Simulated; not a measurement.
**Geometry relaxation of MoSe2 (part 1 of 2)**

The run: geometry relaxation of MoSe2 (P2₁/m, 6 atoms in the cell). Method and program: DFT PBE, scalar-relativistic, plane waves, PAW, no spin polarisation.

The structure was made by swapping elements on the sites of another compound; it need not be a known phase. It belongs to a series of runs on one base structure; here: Te -> Se on all its sites, cell and atoms relaxed. Figures and captions count atoms from 1; the log counts them from 0 in places.

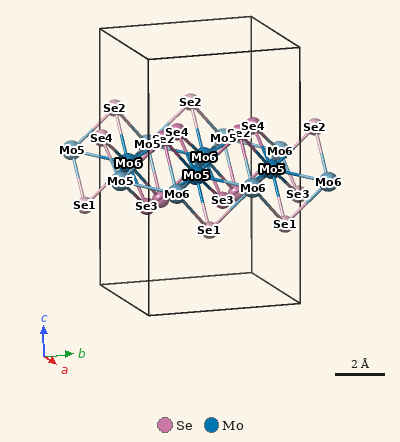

Fig. 1: The starting structure (ball-and-stick view of the 1 × 2 repeat of the cell, with the vacuum cut short, seen slightly off an axis; neighbours outside the cell are drawn fainter; atoms are numbered from 1 in the order of the input).

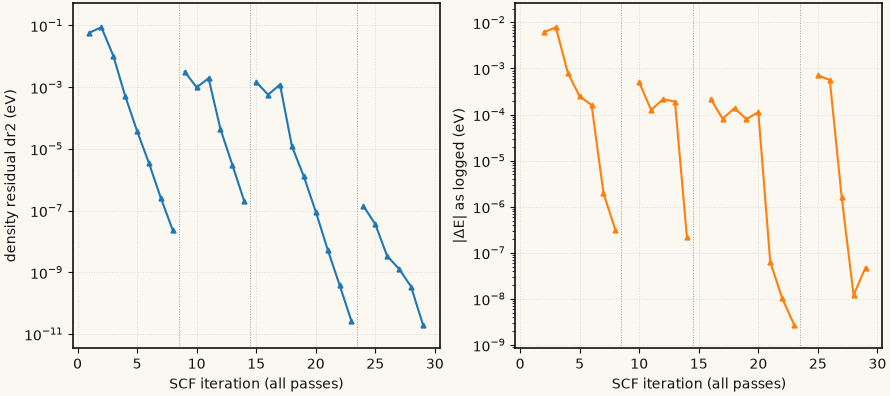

Fig. 2: Convergence of the self-consistent field: density residual dr2 and size of the energy change against the SCF iteration. The dotted lines part the SCF passes of the relaxation: geometry steps, rejected trials and re-solves on a re-selected basis. The passes take 8, 6, 9 and 6 iterations.

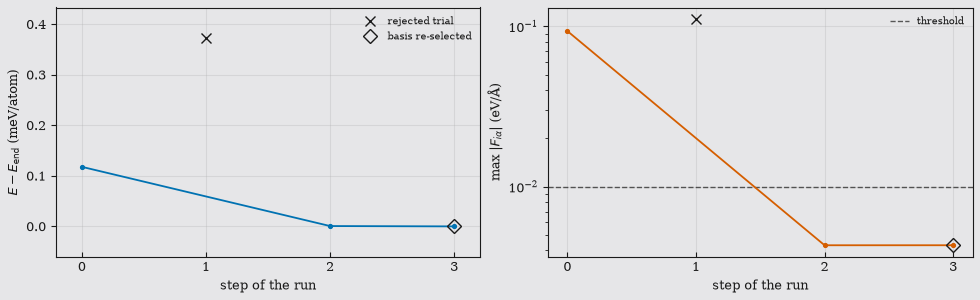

Fig. 3: Progress of the relaxation, step by step (the first geometry is step 0 here and step 1 in the log). The largest moves relative to the cell, 0.007 Å, are those of Mo5 and Mo6. Largest moves by element: Mo 0.007 Å, Se 0.006 Å. The space group stays P2_1/m (No. 11). The energy falls by 0.1 meV per atom in 2 geometry steps. The largest force component goes from 0.094 to 0.0043 eV/Å. The line search rejected the trial step at point 1 (counted from 0) and went back. A last SCF at the same geometry on a re-selected plane-wave basis shifts the energy by next to nothing (0.0 meV per atom). (Atoms are counted from 1 in the order of the input.)

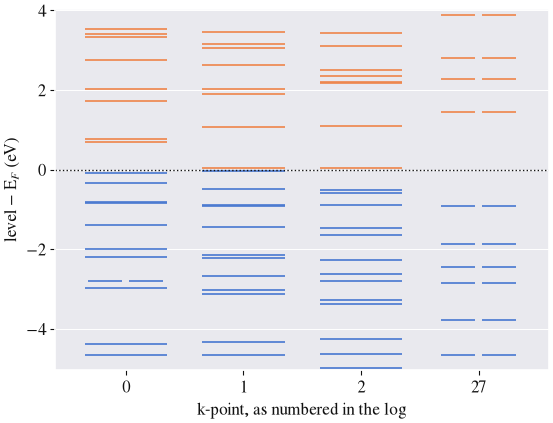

Fig. 4: Kohn–Sham levels near the Fermi level (dotted) at the few k-points that the log prints; levels within 0.02 eV of each other stand side by side. Among these points the highest filled and lowest empty levels are 0.08 eV apart, which is the gap on the mesh.

The input and output of the run follow.

### Input
```yaml
crystal:
  lattice:
    - [5.9591005191, 0.0, -0.0080506962]
    - [0.0, 3.2890341199, 0.0]
    - [-0.1261098617, 0.0, 34.0374418718]
  atoms:
    - { symbol: Se, position: [0.0804160322, 0.75, 0.4449995025] }
    - { symbol: Se, position: [0.9195839678, 0.25, 0.5550004975] }
    - { symbol: Se, position: [0.5745145598, 0.25, 0.4587764015] }
    - { symbol: Se, position: [0.4254854402, 0.75, 0.5412235985] }
    - { symbol: Mo, position: [0.8093893793, 0.75, 0.5024346643] }
    - { symbol: Mo, position: [0.1906106207, 0.25, 0.4975653357] }
basis:
  ecutwfc: 420
kpoints:
  mp_grid: { grid: [6, 12, 1] }
hamiltonian:
  xc: pbe
scf:
  occupations: { method: gaussian, width: 0.01 }
output:
  forces: true
  stress: true
  eigenvalues: true
relax:
  adjacent_minimum: "off"
  f_tol: 0.01
  max_steps: 60
  cell: { stress_tol: 0.1 }
```

Launched with:
```bash
dft run input.yaml --threads 1 --pin off --max-ram 2560MiB --backend cpu --events-out ev --progress --plain --runs-dir out
```

### The program's output
```
Engine: dft, x86_64-unknown-linux-gnu
Pseudopotentials: kind: paw
Pseudopotential: Se, paw, valence charge 16, recommended cutoff 420 eV (normal), Se.paw
Pseudopotential: Mo, paw, valence charge 14, recommended cutoff 420 eV (normal), Mo.paw
Functional definition: PBE
  parameter kappa = 0.804
  parameter beta = 0.06672455060314922
  exchange = pbe_x(kappa = kappa, mu = beta*pi^2/3)
  correlation = pbe_c(beta = beta)
Crystal: 6 atoms, lattice volume = 667.120 Å³
Basis set: ecut = 420 eV, 13085 PW (Γ), exchange–correlation on 80×48×480 points (8 copies of the dense FFT grid, shifted against one another)
Bands: 56, of which v1, the nominal top of the filled ones, is band 46 counted from 1 (45 counted from 0)
Symmetry: 4 space group operations
Space group: P21/m (ITA 11), of the structure as read, at distance tolerance 8.7e-5 Å
k-points: 28 of 72
Non-local potential: Se, projectors of the file, l = 0: 2, l = 1: 2, l = 2: 3, l = 3: 1
Non-local potential: Mo, projectors of the file, l = 0: 3, l = 1: 2, l = 2: 2, l = 3: 1
PAW form: soft (Blöchl's): semilocal exchange-correlation on the pseudo side does not see the compensation charge
PAW one-centre angular grid: Se, 590 points (default); XC on 64 Gauss nodes
PAW one-centre angular grid: Mo, 590 points (default); XC on 64 Gauss nodes
Initial density: superposition of atomic densities (neutral atoms: chi_scale 0, normalization atom), corrected by the library's trained network
Initial wavefunctions: pseudopotential atomic-orbital guess
Functional: x = pbe(κ = 0.804, μ = 0.2195149727645171), c = pbe(β = 0.06672455060314922)
SCF iter   1: F=—  HF=-31791.792001 eV  |F-HF|=—  |Δ(HF+E_count)|=         —  Δρ=2.65e-3  dr2=5.79e-2  ethr=1.77e-3  ⟨swp⟩=9.4  Hψ=6289  notcnv=0
preconditioner: auto → Resta (q_TF=auto, 1.961 Å⁻¹)  ε∞=2.1  [insulator: Δε(μ)=0.060 eV  Ē_g=8.114 eV  σ=0.010 eV  W_gap=1.00  n_scr=64 (ndim 8)  ℏωp=8.6 eV  f_vac=0.791  D(μ)=0.00/eV (n_scr^D=0)  ε∞_Penn≈2.1  vacuum switching on, ρ_ref=4.8e-3 e/Å³]
SCF iter   2: F=—  HF=-31791.798141 eV  |F-HF|=—  |Δ(HF+E_count)|=   6.14e-3  Δρ=2.37e-3  dr2=8.68e-2  ethr=6.30e-5  ⟨swp⟩=3.2  Hψ=2918  notcnv=0  defer=56
SCF iter   3: F=—  HF=-31791.790304 eV  |F-HF|=—  |Δ(HF+E_count)|=   7.84e-3  Δρ=1.08e-3  dr2=1.04e-2  ethr=6.30e-5  ⟨swp⟩=2.4  Hψ=2156  notcnv=0  defer=56
SCF iter   4: F=—  HF=-31791.791115 eV  |F-HF|=—  |Δ(HF+E_count)|=   8.11e-4  Δρ=2.95e-4  dr2=5.16e-4  ethr=1.14e-5  ⟨swp⟩=2.1  Hψ=1927  notcnv=0  defer=56
SCF iter   5: F=—  HF=-31791.791362 eV  |F-HF|=—  |Δ(HF+E_count)|=   2.47e-4  Δρ=7.28e-5  dr2=3.75e-5  ethr=5.61e-7  ⟨swp⟩=2.0  Hψ=2194  notcnv=0  defer=56
SCF iter   6: F=—  HF=-31791.791201 eV  |F-HF|=—  |Δ(HF+E_count)|=   1.61e-4  Δρ=2.11e-5  dr2=3.41e-6  ethr=4.08e-8  ⟨swp⟩=2.0  Hψ=2003  notcnv=0  defer=56
SCF iter   7: F=—  HF=-31791.791203 eV  |F-HF|=—  |Δ(HF+E_count)|=   1.95e-6  Δρ=4.89e-6  dr2=2.50e-7  ethr=3.70e-9  ⟨swp⟩=2.0  Hψ=2037  notcnv=0  defer=56
SCF iter   8: F=-31791.791203 eV  HF=-31791.791203 eV  |F-HF|=4.25e-8  |Δ(HF+E_count)|=   3.12e-7  Δρ=1.67e-6  dr2=2.28e-8  ethr=1.09e-10  ⟨swp⟩=18.4  Hψ=6950  notcnv=0
SCF 1 converged in 8 iterations: F = -31791.791203 eV  dr2 = 2.28e-8
  greatest PAW one-centre occupation: 1.000 electrons in one spin orbital (limit 2), on the Se atom at site 1 (counted from 0), in its partial waves of l = 2
relax step   1: F+E_penalty+E_count = -31791.79120295 eV  Δ(F+E_penalty+E_count) = +0.000e0 eV  max|allowed force component| = 9.353e-2 eV/Å  Δτ_max = 0.0000 Å  P = +0.008 GPa  Ω = 667.120 Å³  (8 SCF iters, dr2 threshold 1.00e-7 eV, accepted)
Crystal: 6 atoms, lattice volume = 667.550 Å³
Basis set: ecut = 420 eV, 13089 PW (Γ), exchange–correlation on 80×48×480 points (8 copies of the dense FFT grid, shifted against one another)
Initial density: handed on by an earlier stage of this run
Initial wavefunctions: those handed on with the density
iter 1 solved again at ethr=3.27e-6 eV; its pass at ethr=3.10e-3 eV (dr2=3.01e-3 eV) is discarded
SCF iter   1: F=—  HF=-31791.790447 eV  |F-HF|=—  |Δ(HF+E_count)|=         —  Δρ=8.41e-4  dr2=3.16e-3  ethr=3.27e-6  ⟨swp⟩=5.1  Hψ=5688  notcnv=0  defer=1
preconditioner: auto → Resta (q_TF=auto, 1.961 Å⁻¹)  ε∞=2.1  [insulator: Δε(μ)=0.093 eV  Ē_g=8.109 eV  σ=0.010 eV  W_gap=1.00  n_scr=64 (ndim 8)  ℏωp=8.6 eV  f_vac=0.790  D(μ)=0.00/eV (n_scr^D=0)  ε∞_Penn≈2.1  vacuum switching on, ρ_ref=4.8e-3 e/Å³]
SCF iter   2: F=—  HF=-31791.789950 eV  |F-HF|=—  |Δ(HF+E_count)|=   4.97e-4  Δρ=4.42e-4  dr2=9.76e-4  ethr=3.27e-6  ⟨swp⟩=2.0  Hψ=2146  notcnv=0
SCF iter   3: F=—  HF=-31791.790076 eV  |F-HF|=—  |Δ(HF+E_count)|=   1.25e-4  Δρ=3.41e-4  dr2=1.94e-3  ethr=1.06e-6  ⟨swp⟩=2.0  Hψ=2285  notcnv=0
SCF iter   4: F=—  HF=-31791.789860 eV  |F-HF|=—  |Δ(HF+E_count)|=   2.16e-4  Δρ=7.87e-5  dr2=4.35e-5  ethr=1.06e-6  ⟨swp⟩=2.0  Hψ=2194  notcnv=0
SCF iter   5: F=—  HF=-31791.789670 eV  |F-HF|=—  |Δ(HF+E_count)|=   1.90e-4  Δρ=2.46e-5  dr2=2.99e-6  ethr=4.73e-8  ⟨swp⟩=2.0  Hψ=2064  notcnv=0
SCF iter   6: F=-31791.789670 eV  HF=-31791.789670 eV  |F-HF|=1.36e-7  |Δ(HF+E_count)|=   2.23e-7  Δρ=7.38e-6  dr2=1.99e-7  ethr=5.94e-10  ⟨swp⟩=9.1  Hψ=7035  notcnv=0
SCF 2 converged in 6 iterations: F = -31791.789670 eV  dr2 = 1.99e-7
relax step   2: F+E_penalty+E_count = -31791.78966991 eV  Δ(F+E_penalty+E_count) = +1.533e-3 eV  max|allowed force component| = 1.114e-1 eV/Å  Δτ_max = 0.0187 Å  P = +0.006 GPa  Ω = 667.550 Å³  energy of the carried Pulay correction = -1.057e-5 eV  (6 SCF iters, dr2 threshold 5.47e-7 eV, rejected (line search))
Crystal: 6 atoms, lattice volume = 667.330 Å³
iter 1 solved again at ethr=1.54e-6 eV; its pass at ethr=3.10e-3 eV (dr2=1.42e-3 eV) is discarded
SCF iter   1: F=—  HF=-31791.792371 eV  |F-HF|=—  |Δ(HF+E_count)|=         —  Δρ=5.59e-4  dr2=1.47e-3  ethr=1.54e-6  ⟨swp⟩=4.8  Hψ=5595  notcnv=0  defer=1
preconditioner: auto → Resta (q_TF=auto, 1.961 Å⁻¹)  ε∞=2.1  [insulator: Δε(μ)=0.084 eV  Ē_g=8.111 eV  σ=0.010 eV  W_gap=1.00  n_scr=64 (ndim 8)  ℏωp=8.6 eV  f_vac=0.790  D(μ)=0.00/eV (n_scr^D=0)  ε∞_Penn≈2.1  vacuum switching on, ρ_ref=4.8e-3 e/Å³]
SCF iter   2: F=—  HF=-31791.792153 eV  |F-HF|=—  |Δ(HF+E_count)|=   2.18e-4  Δρ=3.03e-4  dr2=5.65e-4  ethr=1.54e-6  ⟨swp⟩=2.0  Hψ=2193  notcnv=0
SCF iter   3: F=—  HF=-31791.792235 eV  |F-HF|=—  |Δ(HF+E_count)|=   8.12e-5  Δρ=2.62e-4  dr2=1.21e-3  ethr=6.14e-7  ⟨swp⟩=2.0  Hψ=2290  notcnv=0
SCF iter   4: F=—  HF=-31791.792098 eV  |F-HF|=—  |Δ(HF+E_count)|=   1.37e-4  Δρ=5.25e-5  dr2=1.21e-5  ethr=6.14e-7  ⟨swp⟩=2.0  Hψ=2172  notcnv=0
SCF iter   5: F=—  HF=-31791.792018 eV  |F-HF|=—  |Δ(HF+E_count)|=   7.92e-5  Δρ=1.55e-5  dr2=1.27e-6  ethr=1.31e-8  ⟨swp⟩=2.0  Hψ=2070  notcnv=0
SCF iter   6: F=—  HF=-31791.791906 eV  |F-HF|=—  |Δ(HF+E_count)|=   1.13e-4  Δρ=4.83e-6  dr2=9.25e-8  ethr=1.38e-9  ⟨swp⟩=2.0  Hψ=2051  notcnv=0
SCF iter   7: F=—  HF=-31791.791906 eV  |F-HF|=—  |Δ(HF+E_count)|=   6.38e-8  Δρ=1.12e-6  dr2=5.43e-9  ethr=1.01e-10  ⟨swp⟩=2.1  Hψ=2176  notcnv=0
SCF iter   8: F=—  HF=-31791.791906 eV  |F-HF|=—  |Δ(HF+E_count)|=   1.03e-8  Δρ=2.48e-7  dr2=3.88e-10  ethr=5.90e-12  ⟨swp⟩=2.3  Hψ=2483  notcnv=0
SCF iter   9: F=-31791.791906 eV  HF=-31791.791906 eV  |F-HF|=7.13e-10  |Δ(HF+E_count)|=   2.76e-9  Δρ=6.79e-8  dr2=2.60e-11  ethr=1.00e-12  ⟨swp⟩=7.4  Hψ=6506  notcnv=0
SCF 3 converged in 9 iterations: F = -31791.791906 eV  dr2 = 2.60e-11
relax step   3: F+E_penalty+E_count = -31791.79190581 eV  Δ(F+E_penalty+E_count) = -7.029e-4 eV  max|allowed force component| = 4.312e-3 eV/Å  Δτ_max = 0.0068 Å  P = -0.001 GPa  Ω = 667.330 Å³  energy of the carried Pulay correction = -5.172e-6 eV  (9 SCF iters, accepted)
Initial wavefunctions: pseudopotential atomic-orbital guess (no wavefunctions were taken with the density)
iter 1 solved again at ethr=6.75e-8 eV; its pass at ethr=3.10e-3 eV (dr2=6.21e-5 eV) is discarded
```

Timing: the PBE cell relaxation behind this (6 atoms in its input) needed 71 s on one thread of AMD EPYC 9R45 (Zen 5), with a peak memory of 1.2 GiB. The host was shared, and the program was a development build.
